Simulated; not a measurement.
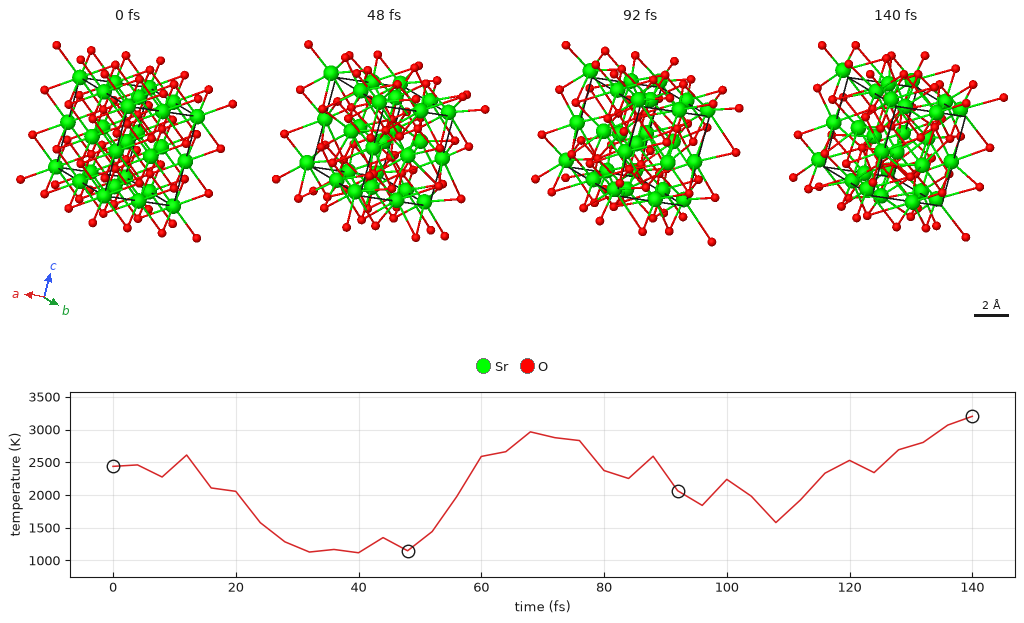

First-principles dynamics of a 16-atom cell of SrO (set up in Fm-3m), 140 fs long. Frames and the history of the run. The picture is a ball-and-stick view of the reduced simulation cell, seen from a free direction. Bonds to atoms that aren't drawn are left out. Lengths and directions refer to the drawn axes.

Level of theory: DFT PBEsol, scalar-relativistic, plane waves, PAW. Set-up: plane-wave cutoff 420 eV; k-point mesh 2 × 2 × 2; Fermi-Dirac smearing 0.224 eV; volume 1.1 times that of the reference cell; Langevin thermostat (NVT); set temperature 2600 K; time step 4 fs; friction 0.02 per fs.

Input
```yaml
crystal:
  lattice:
    - [-5.3055068814, 5.3055068814, 0.0]
    - [-5.3055068814, 0.0, 5.3055068814]
    - [0.0, 5.3055068814, 5.3055068814]
  atoms:
    - { symbol: Sr, position: [0.0, 0.0, 0.0] }
    - { symbol: Sr, position: [0.5, 0.0, 0.0] }
    - { symbol: Sr, position: [0.0, 0.5, 0.0] }
    - { symbol: Sr, position: [0.0, 0.0, 0.5] }
    - { symbol: Sr, position: [0.5, 0.5, 0.0] }
    - { symbol: Sr, position: [0.5, 0.0, 0.5] }
    - { symbol: Sr, position: [0.0, 0.5, 0.5] }
    - { symbol: Sr, position: [0.5, 0.5, 0.5] }
    - { symbol: O, position: [0.75, 0.75, 0.75] }
    - { symbol: O, position: [0.25, 0.75, 0.75] }
    - { symbol: O, position: [0.75, 0.25, 0.75] }
    - { symbol: O, position: [0.75, 0.75, 0.25] }
    - { symbol: O, position: [0.25, 0.25, 0.75] }
    - { symbol: O, position: [0.25, 0.75, 0.25] }
    - { symbol: O, position: [0.75, 0.25, 0.25] }
    - { symbol: O, position: [0.25, 0.25, 0.25] }
basis:
  ecutwfc: 420
kpoints:
  mp_grid: { grid: [2, 2, 2], shift: [0.5, 0.5, 0.5] }
hamiltonian:
  xc: pbesol
scf:
  occupations: { method: fermi_dirac, width: 0.2241 }
  lower_state_search: "off"
  convergence: { dr2_threshold: 1.0e-07 }
output:
  forces: true
  stress: true
md:
  timestep: 4.0
  n_steps: 35
  ensemble: nvt_langevin
  temperature: 2600.0
  initial_velocities: maxwell_boltzmann
  seed: 25188
  friction: 0.02
```

Run as
```bash
dft run input.yaml --threads 4 --pin off --max-ram 5120MiB --backend cpu --events-out ev --progress --plain --runs-dir out
```

**What happens in this trajectory?**

The mean temperature in the second half is 2418 K (standard deviation 432 K). The potential energy still changes at the end, so equilibrium isn't shown. The potential energy in the second half lies on average 286 meV per atom above the first frame. The mean pressure there is 0.6 GPa. Root-mean-square distances from the starting positions over the second half, with the common drift of all atoms taken out: Sr 0.40 Å, O 0.37 Å. The run lasts only 140 fs, too short to tell vibration from diffusion. The time step of 4 fs is long for the fastest vibrations here (lightest element oxygen).

The run took 90 s on 4 threads of Intel(R) Xeon(R) Platinum 8259CL CPU @ 2.50GHz (Skylake/Cascade Lake), with other jobs on the host, peak memory 0.85 GiB.
